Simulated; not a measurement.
Ga$_{16}$As$_{15}$C (cell with a defect)

Input

```
crystal:
  lattice:
    - [-5.7453846526, -5.7453846526, 5.7453846526]
    - [5.7453846526, -5.7453846526, -5.7453846526]
    - [5.7453846526, 5.7453846526, 5.7453846526]
  atoms:
    - { symbol: Ga, position: [0.25, 0.5, 0.25], spin: 0.2 }
    - { symbol: Ga, position: [0.0, 0.5, 0.5] }
    - { symbol: Ga, position: [0.5, 0.25, 0.25] }
    - { symbol: Ga, position: [0.25, 0.25, 0.5] }
    - { symbol: Ga, position: [0.0, 0.25, 0.75] }
    - { symbol: Ga, position: [0.75, 0.5, 0.75] }
    - { symbol: Ga, position: [0.5, 0.5, 0.0] }
    - { symbol: Ga, position: [0.0, 0.75, 0.25], spin: 0.2 }
    - { symbol: Ga, position: [0.75, 0.0, 0.25] }
    - { symbol: Ga, position: [0.5, 0.0, 0.5], spin: 0.2 }
    - { symbol: Ga, position: [0.25, 0.0, 0.75] }
    - { symbol: Ga, position: [0.0, 0.0, 0.0] }
    - { symbol: Ga, position: [0.75, 0.25, 0.0] }
    - { symbol: Ga, position: [0.75, 0.75, 0.5] }
    - { symbol: Ga, position: [0.5, 0.75, 0.75] }
    - { symbol: Ga, position: [0.25, 0.75, 0.0], spin: 0.2 }
    - { symbol: C, position: [0.25, 0.75, 0.25], spin: 0.2 }
    - { symbol: As, position: [0.0, 0.75, 0.5] }
    - { symbol: As, position: [0.5, 0.5, 0.25] }
    - { symbol: As, position: [0.25, 0.5, 0.5] }
    - { symbol: As, position: [0.0, 0.5, 0.75] }
    - { symbol: As, position: [0.75, 0.75, 0.75] }
    - { symbol: As, position: [0.5, 0.75, 0.0] }
    - { symbol: As, position: [0.0, 0.0, 0.25] }
    - { symbol: As, position: [0.75, 0.25, 0.25] }
    - { symbol: As, position: [0.5, 0.25, 0.5] }
    - { symbol: As, position: [0.25, 0.25, 0.75] }
    - { symbol: As, position: [0.0, 0.25, 0.0] }
    - { symbol: As, position: [0.75, 0.5, 0.0] }
    - { symbol: As, position: [0.75, 0.0, 0.5] }
    - { symbol: As, position: [0.5, 0.0, 0.75] }
    - { symbol: As, position: [0.25, 0.0, 0.0] }
  host:
    lattice:
      - [0.0, 2.8726923263, 2.8726923263]
      - [2.8726923263, 0.0, 2.8726923263]
      - [2.8726923263, 2.8726923263, 0.0]
    atoms:
      - { symbol: Ga, position: [0.0, 0.0, 0.0] }
      - { symbol: As, position: [0.25, 0.25, 0.25] }
basis:
  ecutwfc: 420
  xc_grid: 2
kpoints:
  mp_grid: { grid: [2, 2, 2], shift: [0.5, 0.5, 0.5] }
hamiltonian:
  xc: pbe
scf:
  occupations: { method: gaussian, width: 0.02 }
output:
  forces: true
  stress: false
  eigenvalues: true
  populations: true
  charged_corrections: { defect_position: [0.25, 0.75, 0.25] }
  write_density: true
  write_potential: true
  elf: true
  volumetric_format: npy
magnetization:
  spin_polarized: true
relax:
  adjacent_minimum: "off"
  f_tol: 0.025
  max_steps: 60
```

Launched as:

```sh
dft run input.yaml --threads 8 --pin off --max-ram 22528MiB --backend cpu --events-out ev --progress --plain --runs-dir out
```

The fields are those of the run's last geometry, not of the input's.

Spin-polarised.

These are results of DFT PBE, scalar-relativistic, plane waves, PAW, not measurements.

Core electrons are frozen (PAW), and the valence fields are smoothed inside the atomic spheres.

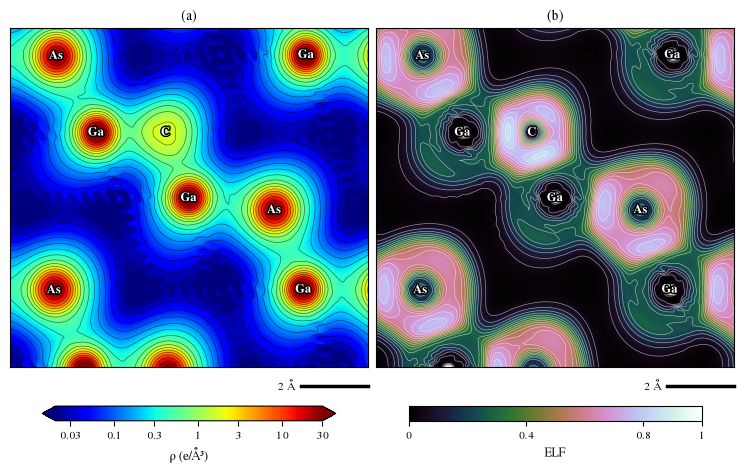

Figure 1. (a) valence pseudo-density; (b) ELF on the (001) plane of the calculation cell.

**What do the fields say about this system?**

- The section cuts through Ga, C and As sites.
- Ga–C (2.07 Å): the density is about 0.66 e/Å³ at the midpoint; the ELF peaks at about 0.85 in the valence shell of C, 0.7 Å from its nucleus, and is about 0.60 at the midpoint.
- Ga–As (2.52 Å): the density is about 0.47 e/Å³ at the midpoint, with its minimum of 0.41 e/Å³ about 1.1 Å from Ga; the ELF peaks at about 0.80 between the atoms.
- Ga–As (2.57 Å): ρ is about 0.41 e/Å³ halfway, with its minimum of 0.37 e/Å³ about 1.2 Å from Ga; the ELF peaks at about 0.80 between the atoms.
- The density dies away to nearly zero in the voids.
- The features right at Ga lie inside the PAW spheres, where the map follows smoothed inner orbitals and isn't to be read closely.

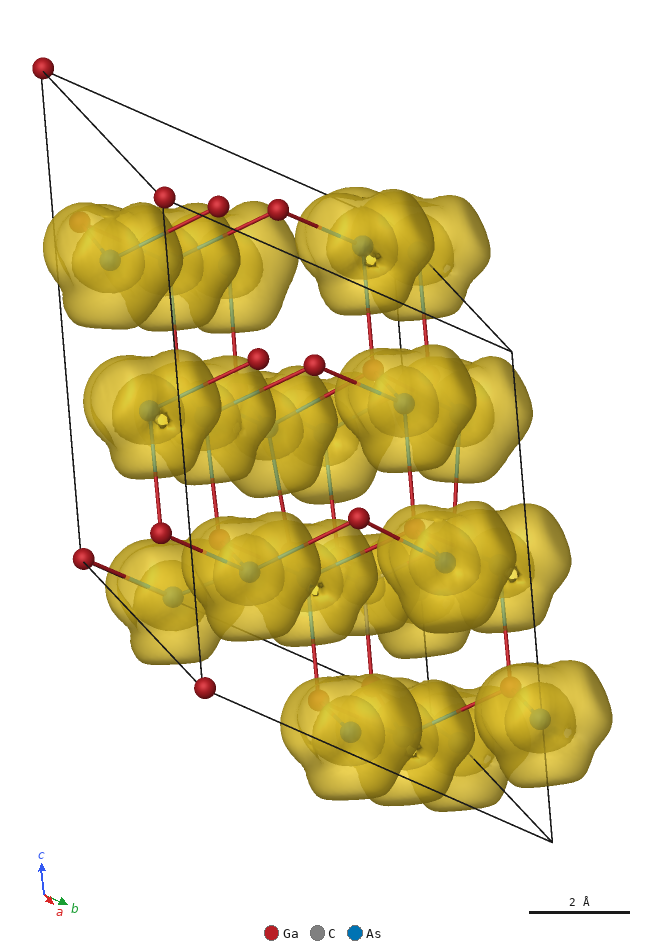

Figure 2. Isosurface of the electron localisation function at 0.6 (yellow), seen slightly off an axis. Core shells and regions of very low density are left out. Sticks mark near contacts.

**What do the ELF domains correspond to?**

At this value the surface marks out 15 regions on As in which the atom's valence shell and bonds are merged and one region on C in which the atom's valence shell and bonds are merged, counted in one cell of 32 atoms. Any copies at cell faces, edges or corners count once. Profiles from the grid: Ga–As (2.50 Å): the ELF peaks at about 0.80 between the atoms.

**Does the calculation make it a metal, or give it a gap?**

It has no gap at the Fermi level at this level of theory.

Timing: the PBE relaxation behind this (32 atoms in its input) took 5.9 min on 8 threads of Intel Xeon at 2.5 GHz (Skylake/Cascade Lake), with a peak memory of 4 GiB. The machine was shared, and the program was a development build.
